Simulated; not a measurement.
```
Ba La Ti Nb O
1.0
     5.81120    0.00000    0.00000
    -2.90560    5.03264    0.00000
     0.00000    0.00000   11.84676
Ba La Ti Nb O
4 1 1 3 15
Direct
  0.66667 0.33333 0.42532
  0.00000 0.00000 0.57480
  0.33333 0.66667 0.00206
  0.66667 0.33333 0.79497
  0.00000 0.00000 0.21401
  0.66667 0.33333 0.10572
  0.33333 0.66667 0.68398
  0.33333 0.66667 0.30741
  0.00000 0.00000 0.90183
  0.00271 0.50135 0.61039
  0.49865 0.50135 0.61039
  0.49865 0.99729 0.61039
  0.67591 0.83796 0.37632
  0.16205 0.83796 0.37632
  0.16204 0.32409 0.37632
  0.99456 0.49728 0.19292
  0.50272 0.49728 0.19292
  0.50272 0.00544 0.19292
  0.67066 0.83533 0.80891
  0.16467 0.83533 0.80891
  0.16467 0.32934 0.80891
  0.83586 0.16414 0.00809
  0.83586 0.67172 0.00809
  0.32828 0.16414 0.00809
```

Space group P3m1; a cell that goes back to a database of computed crystals (as listed there, or changed since), not necessarily the ambient phase; not relaxed (largest force 0.7 eV/Å); computed pressure about −3 GPa in this cell; computed without spin polarisation.

Level of theory: DFT, PBE, plane-wave PAW, default files, scalar-relativistic.

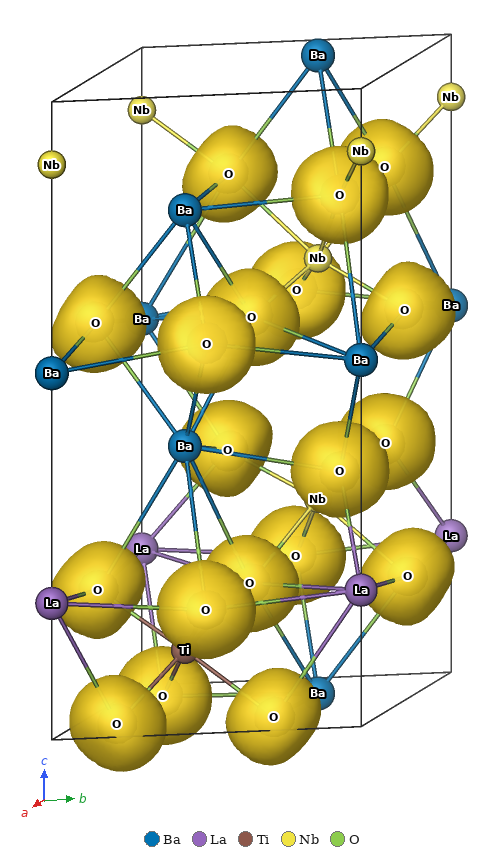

Ba4LaTiNb3O15. Isosurface of the ELF at 0.7 (yellow), seen slightly off an axis. Core shells and regions of very low density are left out. Sticks mark near contacts.

In a PAW calculation such maps are meaningful between the atoms, not at the nuclei.

> Where are the electrons localised?

The ELF exceeds this value in 15 regions wrapped around O (the valence shell of each), counted in one cell of 24 atoms. Regions shared between cells count once. Profiles from the grid: Nb–O (1.88 Å): the ELF peaks at about 0.80 in the valence shell of O, 0.6 Å from its nucleus, and drops to about 0.30 between the two atoms: no localised pair shows between them. Ti–O (1.95 Å): the ELF peaks at about 0.80 in the valence shell of O, 0.6 Å from its nucleus, and is about 0.20 at the midpoint (no shared electron pair shows on this line).

> Does the calculation give a band gap?

It is gapped, with a Kohn–Sham gap of 2.5 eV at the computed k-points, an upper bound to the gap of this method.

Cost: the run behind this (24 atoms in its input) took 76 s of wall time on one thread of Arm Neoverse V2. The command was `dft run input.yaml --threads 1 --pin off --max-ram 2560MiB --backend cpu --events-out ev --progress --plain --runs-dir out`. The host was shared, so the time is rough. The program was a development build.
